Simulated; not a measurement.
SrCl3

Input file:

```
crystal:
  lattice:
    - [3.1699231333, -5.4904677691, 0.0]
    - [3.1699231333, 5.4904677691, 0.0]
    - [0.0, 0.0, 5.721023]
  atoms:
    - { symbol: Sr, position: [0.666666, 0.333334, 0.25] }
    - { symbol: Sr, position: [0.333334, 0.666666, 0.75] }
    - { symbol: Cl, position: [0.346076, 0.173039, 0.75] }
    - { symbol: Cl, position: [0.826961, 0.173039, 0.75] }
    - { symbol: Cl, position: [0.826961, 0.653924, 0.75] }
    - { symbol: Cl, position: [0.653924, 0.826961, 0.25] }
    - { symbol: Cl, position: [0.173039, 0.826961, 0.25] }
    - { symbol: Cl, position: [0.173039, 0.346076, 0.25] }
basis:
  ecutwfc: 420
kpoints:
  mp_grid: { grid: [6, 6, 8] }
hamiltonian:
  xc: pbe
scf:
  occupations: { method: gaussian, width: 0.1 }
output:
  forces: true
  stress: true
  eigenvalues: true
  write_density: true
  write_potential: true
  elf: true
  volumetric_format: npy
relax:
  adjacent_minimum: "off"
  f_tol: 0.01
  max_steps: 80
  cell: { stress_tol: 0.05 }
```

Run with:

```sh
dft run input.yaml --threads 1 --pin off --max-ram 2560MiB --backend cpu --events-out ev --progress --plain --runs-dir out
```

Below, planes, directions and counts refer to the conventional cell (a = 6.30 Å, b = 6.30 Å, c = 5.73 Å, α = 90.00°, β = 90.00°, γ = 120.00°).

The fields are those of the relaxed geometry.

Space group P6₃/mmc; a cell that goes back to a database of computed crystals (as listed there, or changed since), not necessarily the ambient phase; started from the database_194 prototype, which need not be the ambient phase.

Level of theory: DFT PBE, scalar-relativistic, plane waves, PAW.

Core electrons are frozen (PAW), and the valence fields are smoothed inside the atomic spheres.

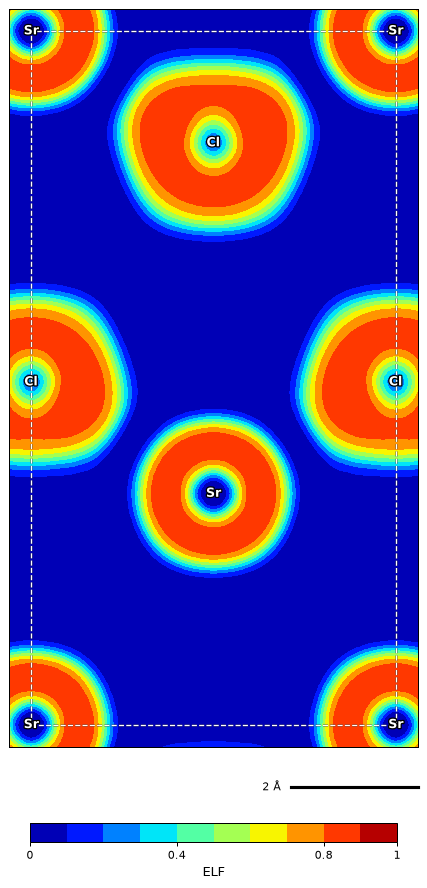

Figure 1. Electron localisation function on the (110) plane of the conventional cell.

**Interpret the plot.**

The section cuts through Sr and Cl sites.
Sr–Cl (3.36 Å): the ELF is about 0.05 at the midpoint (no shared electron pair shows on this line).
The features right at Sr lie inside the PAW spheres, where the map follows smoothed inner orbitals and isn't to be read closely.

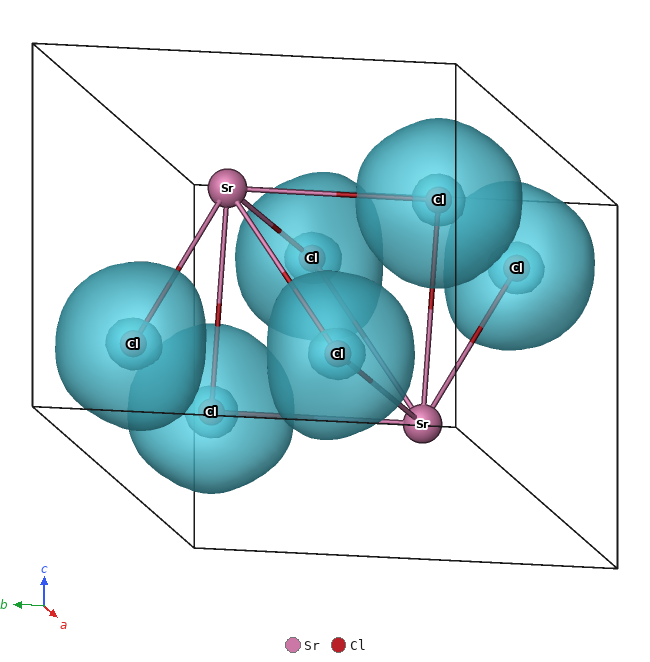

Figure 2. Isosurface of the ELF at 0.7 (cyan), seen at an oblique angle. Core shells and regions of very low density are left out. Sticks mark near contacts.

**What do the ELF domains correspond to?**

The ELF exceeds this value in six regions wrapped around Cl (the valence shell of each), counted in one cell of 8 atoms. Regions shared between cells count once. Profiles from the grid: Sr–Cl (3.15 Å): the ELF is about 0.10 at the midpoint: no localised pair shows between them.

**Does the calculation make it a metal, or give it a gap?**

It is gapless in this calculation (a metal or semimetal).

Timing: the PBE cell relaxation behind this (8 atoms in its input) took 90 s of wall time on one thread of Arm Neoverse V1, with a peak memory of 0.52 GiB. The host was shared with other jobs. The program was a development build.
